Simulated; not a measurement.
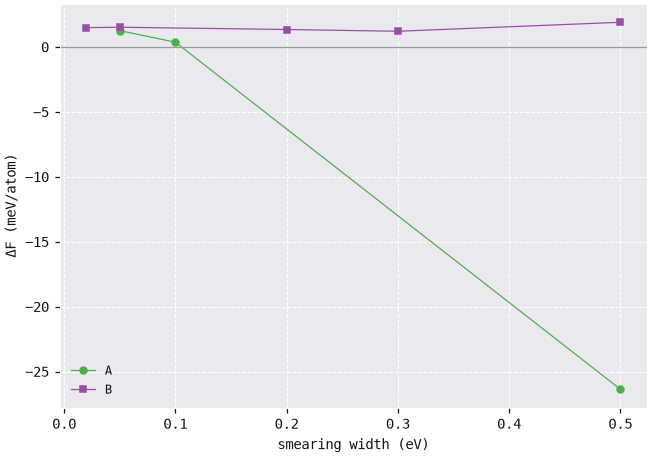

Free energy against smearing width for several smearing schemes.
System: ScIn$_{3}$ (Pm-3m, 4 atoms in the cell).
Method: DFT PBE, scalar-relativistic, plane waves, PAW; cutoff 420 eV, 10×10×10 k-mesh.
ΔF is counted from the tetrahedron result.

Which curve is which among Gaussian smearing and Methfessel–Paxton smearing?

Answer. A is Gaussian smearing: −26 meV/atom at 0.5 eV. B is Methfessel–Paxton smearing: 1.9 meV/atom at 0.5 eV. Plain smearing lowers the free energy by a term of second order in the width; Methfessel–Paxton and cold smearing are built to cancel that term.

Run times: 9 timed runs behind this (PBE single point; inputs of 4 atoms) needed 1.2 to 1.7 s of wall time each (median 1.3 s), on 2 threads (processor not recorded). The program was a development build.
